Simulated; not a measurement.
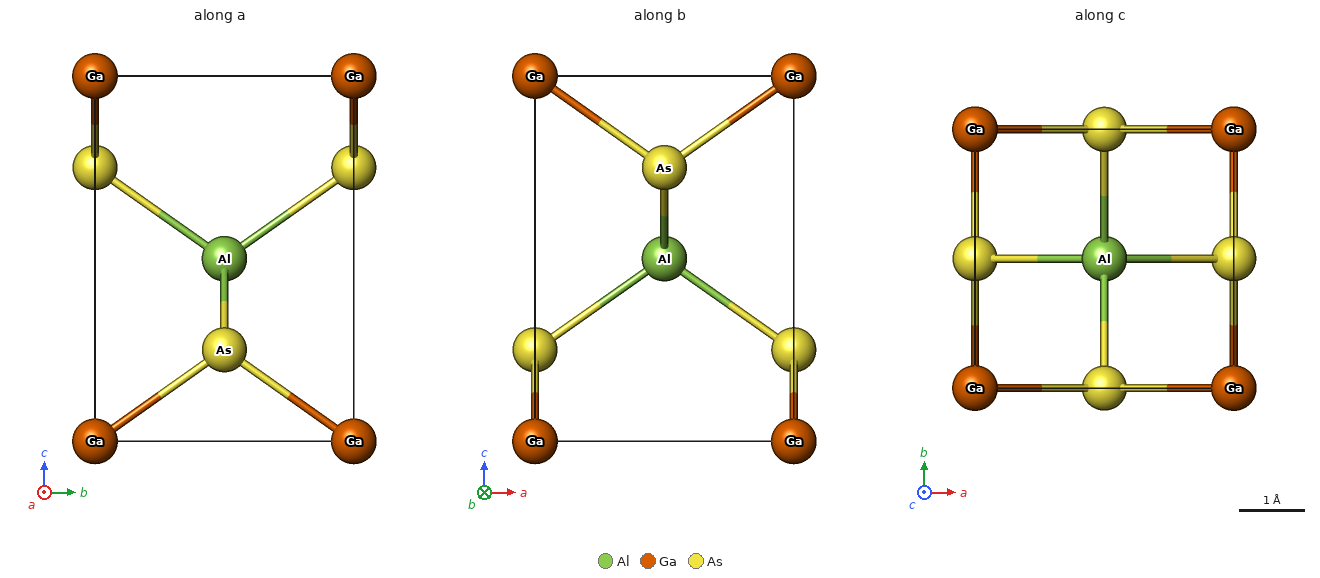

Crystal structure, ball-and-stick style, seen along the a axis, along the b axis and along the c axis. The frame is the conventional unit cell; atoms at its boundary are shown with their periodic copies.

Bond cut-offs: Al–As up to 3.09 Å, As–Ga up to 3.10 Å (cut-off distances).

The composition is AlGaAs2.

Q: What are the neighbours of Al?

A: Four As in a tetrahedral arrangement at about 2.5 Å.

Q: Is the bonded network molecular, chain-like, layered or three-dimensional?

A: The bonds build a three-dimensional framework.

Provenance: a structure listed in the Materials Project, with elements exchanged, so it need not be a known form of the compound. Earlier steps of the study, as a rule a relaxation of our own, may have changed the cell and positions, so they can lie some per cent off the listed ones. The program was used for an electronic-structure calculation on it.

Run time: the run behind this (4 atoms in its input, 2 SCF iterations) took 57 s of wall time on one thread of Arm Neoverse V2, with a peak memory of 0.53 GiB. The host was shared, so the time is rough. The program was a development build.
